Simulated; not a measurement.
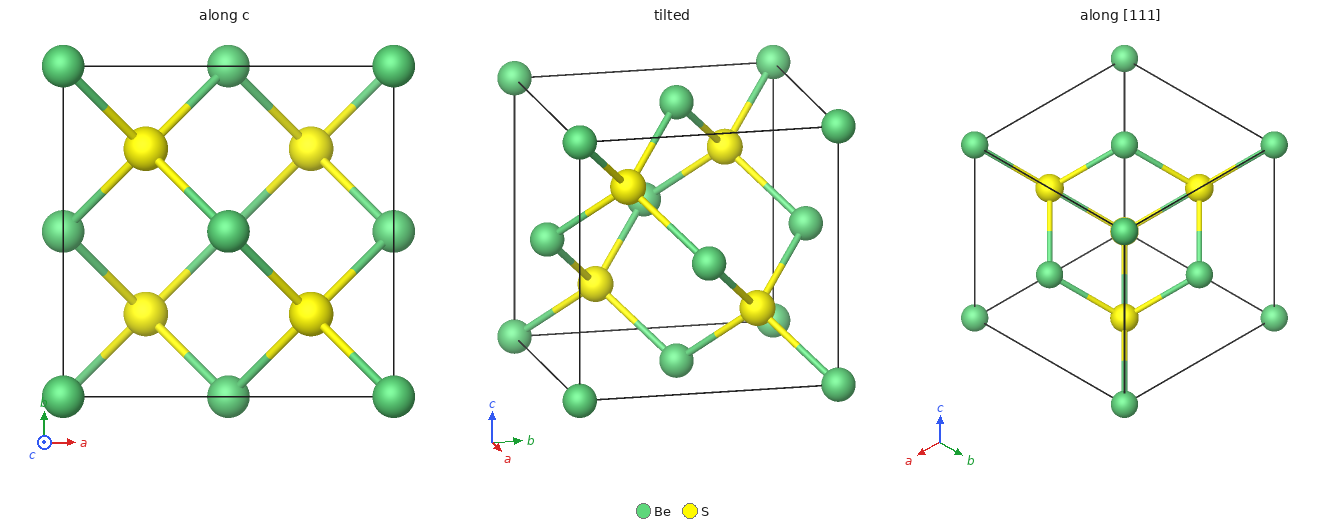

We look at a ball-and-stick model of the crystal along the c axis, slightly off an axis and along [111]. Lines trace the edges of the conventional unit cell.

### What ratio of elements does the structure have?

BeS. The cell holds 4 Be, 4 S, counting shared atoms by their share.

### What kind of lattice is this?

Face-centred cubic.

### Which of the 230 space groups is it?

F-43m (No. 216), with Be on 4a and S on 4c.

Its origin is a structure listed in the Materials Project. The picture shows the end point of a geometry optimisation with DFT, r2SCAN, plane waves, PAW.

Time and hardware: the r2SCAN relaxation behind this (2 atoms in its input) took 5.9 s (wall time) on 2 threads of AMD EPYC 7R13 (Zen 3), with a peak memory of 0.4 GiB. The host was shared with other jobs. The program was a development build.
